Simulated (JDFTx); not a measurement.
# Geometry relaxation of BP (part 1 of 2)

The run: geometry relaxation of BP (2 atoms in the cell). Method and program: Kohn-Sham DFT of a periodic cell, LDA, PseudoDojo-SR-LDA-0.4.1-standard, no spin polarisation (JDFTx 1.7.0 (patched build)).

The structure derives from an entry of the Crystallography Open Database.

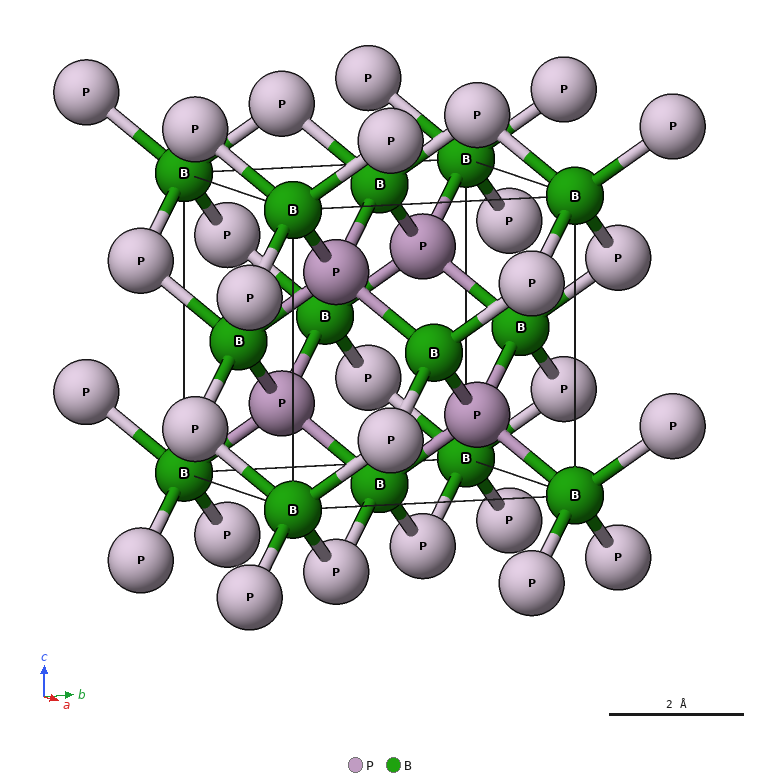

*The starting structure (ball-and-stick view of the cell 4 times as large as that of the calculation, set on its symmetry axes, seen slightly off an axis; neighbours outside the cell are drawn fainter).*

Near neighbours in the crystal (not all of them lie inside the picture): P has 4 B at 1.97 Å; B has 4 P at 1.97 Å.

The input
```
lattice \
    0.0000000000     4.2877885768     4.2877885768 \
    4.2877885768     0.0000000000     4.2877885768 \
    4.2877885768     4.2877885768     0.0000000000
coords-type Cartesian
ion P      6.4316828652     6.4316828652     6.4316828652 1
ion B      0.0000000000     0.0000000000     0.0000000000 1

ion-species pseudo/P.upf
ion-species pseudo/B.upf
elec-cutoff 38 304
elec-ex-corr lda-PW
kpoint-folding 10 10 10
elec-smearing Fermi 0.0018374661
elec-n-bands 9
electronic-SCF nIterations 100 energyDiffThreshold 1e-09
electronic-minimize nIterations 30 energyDiffThreshold 1e-7
forces-output-coords Cartesian
lattice-minimize nIterations 40 energyDiffThreshold 1e-6

dump-name run.$VAR
dump End Ecomponents EigStats BandEigs Kpoints Forces Stress
```

Run on 1 thread of Arm Neoverse V2, 24 GiB of memory available, shared host.

Launch command:
```bash
jdftx -c 1 -i BP.in -o BP.out
```

Log
```
*************** JDFTx 1.7.0 (patched build) ***************

Input parsed successfully to the following command list (including defaults):
[... the input with its defaults ...]

---------- Setting up symmetries ----------

Found 48 point-group symmetries of the bravais lattice
Found 24 space-group symmetries with basis
Applied RMS atom displacement 5.83028e-16 bohrs to make symmetries exact.

---------- Initializing the Grid ----------
R =
[            0      4.28779      4.28779  ]
[      4.28779            0      4.28779  ]
[      4.28779      4.28779            0  ]
unit cell volume = 157.663
G =
[  -0.732684   0.732684   0.732684  ]
[   0.732684  -0.732684   0.732684  ]
[   0.732684   0.732684  -0.732684  ]
Minimum fftbox size, Smin = [  48  48  48  ]
Chosen fftbox size, S = [  48  48  48  ]

---------- Initializing tighter grid for wavefunction operations ----------
R =
[            0      4.28779      4.28779  ]
[      4.28779            0      4.28779  ]
[      4.28779      4.28779            0  ]
unit cell volume = 157.663
G =
[  -0.732684   0.732684   0.732684  ]
[   0.732684  -0.732684   0.732684  ]
[   0.732684   0.732684  -0.732684  ]
Minimum fftbox size, Smin = [  36  36  36  ]
Chosen fftbox size, S = [  36  36  36  ]

---------- Exchange Correlation functional ----------
Initalized Slater LDA exchange.
Initalized Perdew-Wang LDA correlation.

---------- Setting up pseudopotentials ----------
Width of ionic core gaussian charges (only for fluid interactions / plotting) set to 0

Reading pseudopotential file 'pseudo/P.upf':
  'P' pseudopotential, 'SLA  PW   NOGX NOGC' functional
  Generated using ONCVPSP code by D. R. Hamann
  5 valence electrons, 2 orbitals, 6 projectors, 1001 radial grid points, with lMax = 2
    3S    l: 0   occupation:  2.0   eigenvalue: -0.515099
    3P    l: 1   occupation:  3.0   eigenvalue: -0.205677
  Core radius for overlap checks: 1.66 bohrs.

Reading pseudopotential file 'pseudo/B.upf':
  'B' pseudopotential, 'SLA  PW   NOGX NOGC' functional
  Generated using ONCVPSP code by D. R. Hamann
  3 valence electrons, 2 orbitals, 4 projectors, 1001 radial grid points, with lMax = 1
    2S    l: 0   occupation:  2.0   eigenvalue: -0.344843
    2P    l: 1   occupation:  1.0   eigenvalue: -0.136532
  Core radius for overlap checks: 1.18 bohrs.

Initialized 2 species with 2 total atoms.

Folded 1 k-points by 10x10x10 to 1000 k-points.

---------- Setting up k-points, bands, fillings ----------
Adding inversion symmetry to k-mesh for non-inversion-symmetric unit cell.
Reduced to 47 k-points under symmetry.
Computing the number of bands and number of electrons
Calculating initial fillings.
nElectrons:   8.000000   nBands: 9   nStates: 47

----- Setting up reduced wavefunction bases (one per k-point) -----
average nbasis = 1764.131 , ideal nbasis = 1764.004

---------- Setting up ewald sum ----------
Optimum gaussian width for ewald sums = 1.947439 bohr.
Real space sum over 1331 unit cells with max indices [  5  5  5  ]
Reciprocal space sum over 2197 terms with max indices [  6  6  6  ]

---------- Allocating electronic variables ----------
Initializing wave functions:  linear combination of atomic orbitals
Note: number of bands (9) exceeds available atomic orbitals (8)
P pseudo-atom occupations:   s ( 2 )  p ( 3 )
B pseudo-atom occupations:   s ( 2 )  p ( 1 )
	FillingsUpdate:  mu: +0.387636718  nElectrons: 8.000000
LCAOMinimize: Iter:   0  F: -9.4763413542501240  |grad|_K:  4.354e-03  alpha:  1.000e+00
	FillingsUpdate:  mu: +0.383297088  nElectrons: 8.000000
LCAOMinimize: Iter:   1  F: -9.4920069926665676  |grad|_K:  2.062e-04  alpha:  4.525e-01  linmin:  4.913e-01  cgtest: -6.258e-01
	FillingsUpdate:  mu: +0.382979514  nElectrons: 8.000000
[... 6 lines of inner loops ...]
LCAOMinimize: Iter:   4  F: -9.4920645965870669  |grad|_K:  4.409e-08  alpha:  9.361e-01  linmin:  3.088e-04  cgtest: -8.169e-04
	FillingsUpdate:  mu: +0.383164379  nElectrons: 8.000000
LCAOMinimize: Iter:   5  F: -9.4920645965888859  |grad|_K:  1.071e-08  alpha:  4.979e-01  linmin:  1.480e-02  cgtest: -2.676e-02
LCAOMinimize: Converged (|Delta F|<1.000000e-06 for 2 iters).

--------- Lattice Minimization ---------

-------- Electronic minimization -----------
Will mix electronic density at each iteration.
	FillingsUpdate:  mu: +0.383164379  nElectrons: 8.000000
	FillingsUpdate:  mu: +0.344050926  nElectrons: 8.000000
SCF: Cycle:  0   F: -9.555651816695780   dF: -6.359e-02   |Residual|: 6.566e-02   |deigs|: 1.831e-01
	FillingsUpdate:  mu: +0.347701176  nElectrons: 8.000000
SCF: Cycle:  1   F: -9.557815949195817   dF: -2.164e-03   |Residual|: 3.607e-02   |deigs|: 1.229e-02
	FillingsUpdate:  mu: +0.352626433  nElectrons: 8.000000
SCF: Cycle:  2   F: -9.558215915584794   dF: -4.000e-04   |Residual|: 3.439e-03   |deigs|: 5.066e-03
	FillingsUpdate:  mu: +0.352825340  nElectrons: 8.000000
SCF: Cycle:  3   F: -9.558223247441102   dF: -7.332e-06   |Residual|: 1.727e-03   |deigs|: 9.033e-04
	FillingsUpdate:  mu: +0.352972813  nElectrons: 8.000000
SCF: Cycle:  4   F: -9.558224195945268   dF: -9.485e-07   |Residual|: 3.533e-04   |deigs|: 3.733e-04
	FillingsUpdate:  mu: +0.352980479  nElectrons: 8.000000
SCF: Cycle:  5   F: -9.558224650830180   dF: -4.549e-07   |Residual|: 1.130e-04   |deigs|: 3.432e-04
	FillingsUpdate:  mu: +0.352969743  nElectrons: 8.000000
SCF: Cycle:  6   F: -9.558224743132730   dF: -9.230e-08   |Residual|: 4.407e-05   |deigs|: 2.546e-04
	FillingsUpdate:  mu: +0.352977810  nElectrons: 8.000000
SCF: Cycle:  7   F: -9.558224785377211   dF: -4.224e-08   |Residual|: 1.232e-05   |deigs|: 3.079e-04
	FillingsUpdate:  mu: +0.352976437  nElectrons: 8.000000
SCF: Cycle:  8   F: -9.558224795947885   dF: -1.057e-08   |Residual|: 1.003e-05   |deigs|: 1.163e-04
	FillingsUpdate:  mu: +0.352976757  nElectrons: 8.000000
SCF: Cycle:  9   F: -9.558224801855392   dF: -5.908e-09   |Residual|: 1.649e-06   |deigs|: 1.547e-04
	FillingsUpdate:  mu: +0.352976570  nElectrons: 8.000000
SCF: Cycle: 10   F: -9.558224803060229   dF: -1.205e-09   |Residual|: 2.616e-06   |deigs|: 6.006e-05
	FillingsUpdate:  mu: +0.352976530  nElectrons: 8.000000
SCF: Cycle: 11   F: -9.558224803788235   dF: -7.280e-10   |Residual|: 2.241e-06   |deigs|: 1.012e-04
	FillingsUpdate:  mu: +0.352976449  nElectrons: 8.000000
SCF: Cycle: 12   F: -9.558224803933408   dF: -1.452e-10   |Residual|: 2.265e-06   |deigs|: 4.271e-05
SCF: Converged (|Delta E|<1.000000e-09 for 2 iters).

Setting wave functions to eigenvectors of Hamiltonian
# Lattice vectors:
R =
[            0      4.28779      4.28779  ]
[      4.28779            0      4.28779  ]
[      4.28779      4.28779            0  ]
unit cell volume = 157.663

# Strain tensor in Cartesian coordinates:
[            0            0            0  ]
[            0            0            0  ]
[            0            0            0  ]

# Stress tensor in Cartesian coordinates [Eh/a0^3]:
[  0.000189862            0            0  ]
[            0  0.000189862            0  ]
[            0            0  0.000189862  ]

# Ionic positions in cartesian coordinates:
ion P   6.431682865200001   6.431682865200001   6.431682865200001 1
ion B   0.000000000000000   0.000000000000000   0.000000000000000 1

# Forces in Cartesian coordinates:
force P  -0.000000000000000   0.000000000000000   0.000000000000000 1
force B  -0.000000000000000   0.000000000000000   0.000000000000000 1

# Energy components:
   Eewald =      -10.4916197707563548
       EH =        0.6280666366817734
     Eloc =       -2.4992275367924122
      Enl =        1.0744104357529294
      Exc =       -3.3204264400989514
 Exc_core =        0.3872722648714684
       KE =        4.6632996090208589
-------------------------------------
     Etot =       -9.5582248013206907
       TS =        0.0000000026127173
-------------------------------------
        F =       -9.5582248039334079

LatticeMinimize: Iter:   0  F: -9.558224803933408  |grad|_K:  9.597e-03

#--- Lowdin population analysis ---
# oxidation-state P +0.710
# oxidation-state B -0.654

-------- Electronic minimization -----------
Will mix electronic density at each iteration.
	FillingsUpdate:  mu: +0.352976449  nElectrons: 8.000000
	FillingsUpdate:  mu: +0.354467120  nElectrons: 8.000000
SCF: Cycle:  0   F: -9.558312327609887   dF: -2.784e-06   |Residual|: 6.694e-04   |deigs|: 4.178e-05
	FillingsUpdate:  mu: +0.354459276  nElectrons: 8.000000
SCF: Cycle:  1   F: -9.558312848330507   dF: -5.207e-07   |Residual|: 2.119e-04   |deigs|: 3.905e-05
	FillingsUpdate:  mu: +0.354447696  nElectrons: 8.000000
SCF: Cycle:  2   F: -9.558312902546758   dF: -5.422e-08   |Residual|: 5.443e-05   |deigs|: 2.567e-05
	FillingsUpdate:  mu: +0.354438225  nElectrons: 8.000000
SCF: Cycle:  3   F: -9.558312905139710   dF: -2.593e-09   |Residual|: 1.938e-05   |deigs|: 2.040e-05
	FillingsUpdate:  mu: +0.354437991  nElectrons: 8.000000
SCF: Cycle:  4   F: -9.558312906058623   dF: -9.189e-10   |Residual|: 4.611e-06   |deigs|: 2.592e-05
	FillingsUpdate:  mu: +0.354437446  nElectrons: 8.000000
SCF: Cycle:  5   F: -9.558312906161689   dF: -1.031e-10   |Residual|: 6.151e-07   |deigs|: 1.828e-05
SCF: Converged (|Delta E|<1.000000e-09 for 2 iters).

Setting wave functions to eigenvectors of Hamiltonian
LatticeMinimize: 	Wolfe criterion not satisfied: alpha: 1  (E-E0)/|gdotd0|: -0.95649  gdotd/gdotd0: 0.911887 (taking cubic step)

-------- Electronic minimization -----------
Will mix electronic density at each iteration.
	FillingsUpdate:  mu: +0.354437446  nElectrons: 8.000000
	FillingsUpdate:  mu: +0.357429689  nElectrons: 8.000000
SCF: Cycle:  0   F: -9.558462264063975   dF: -1.114e-05   |Residual|: 1.404e-03   |deigs|: 3.779e-05
	FillingsUpdate:  mu: +0.357417677  nElectrons: 8.000000
SCF: Cycle:  1   F: -9.558464479481922   dF: -2.215e-06   |Residual|: 4.139e-04   |deigs|: 5.331e-05
	FillingsUpdate:  mu: +0.357392551  nElectrons: 8.000000
SCF: Cycle:  2   F: -9.558464678612866   dF: -1.991e-07   |Residual|: 1.115e-04   |deigs|: 3.697e-05
	FillingsUpdate:  mu: +0.357374214  nElectrons: 8.000000
SCF: Cycle:  3   F: -9.558464693104078   dF: -1.449e-08   |Residual|: 2.667e-05   |deigs|: 2.879e-05
	FillingsUpdate:  mu: +0.357370744  nElectrons: 8.000000
SCF: Cycle:  4   F: -9.558464695423414   dF: -2.319e-09   |Residual|: 1.310e-05   |deigs|: 1.598e-05
	FillingsUpdate:  mu: +0.357370855  nElectrons: 8.000000
SCF: Cycle:  5   F: -9.558464695911399   dF: -4.880e-10   |Residual|: 2.054e-06   |deigs|: 1.281e-05
	FillingsUpdate:  mu: +0.357370411  nElectrons: 8.000000
SCF: Cycle:  6   F: -9.558464696016491   dF: -1.051e-10   |Residual|: 1.921e-06   |deigs|: 1.456e-05
SCF: Converged (|Delta E|<1.000000e-09 for 2 iters).

Setting wave functions to eigenvectors of Hamiltonian
# Lattice vectors:
R =
[            0       4.2746       4.2746  ]
[       4.2746            0       4.2746  ]
[       4.2746       4.2746            0  ]
unit cell volume = 156.213

# Strain tensor in Cartesian coordinates:
[  -0.00307496            0            0  ]
[            0  -0.00307496            0  ]
[            0            0  -0.00307496  ]

# Stress tensor in Cartesian coordinates [Eh/a0^3]:
[   0.00014065            0            0  ]
[            0   0.00014065            0  ]
[            0            0   0.00014065  ]

# Ionic positions in cartesian coordinates:
ion P   6.411905671528526   6.411905671528526   6.411905671528526 1
ion B   0.000000000000000   0.000000000000000   0.000000000000000 1

# Forces in Cartesian coordinates:
force P   0.000000000000000   0.000000000000000  -0.000000000000000 1
force B   0.000000000000000  -0.000000000000000   0.000000000000000 1

# Energy components:
   Eewald =      -10.5239806329964729
       EH =        0.6239640319337439
     Eloc =       -2.4751605298128108
      Enl =        1.0742600672557145
      Exc =       -3.3266380209752424
 Exc_core =        0.3872722787114030
       KE =        4.6818181127460861
-------------------------------------
     Etot =       -9.5584646931375783
       TS =        0.0000000028789127
-------------------------------------
        F =       -9.5584646960164914

LatticeMinimize: Iter:   1  F: -9.558464696016491  |grad|_K:  7.044e-03  alpha:  3.000e+00  linmin: -1.000e+00

#--- Lowdin population analysis ---
# oxidation-state P +0.718
# oxidation-state B -0.661
```
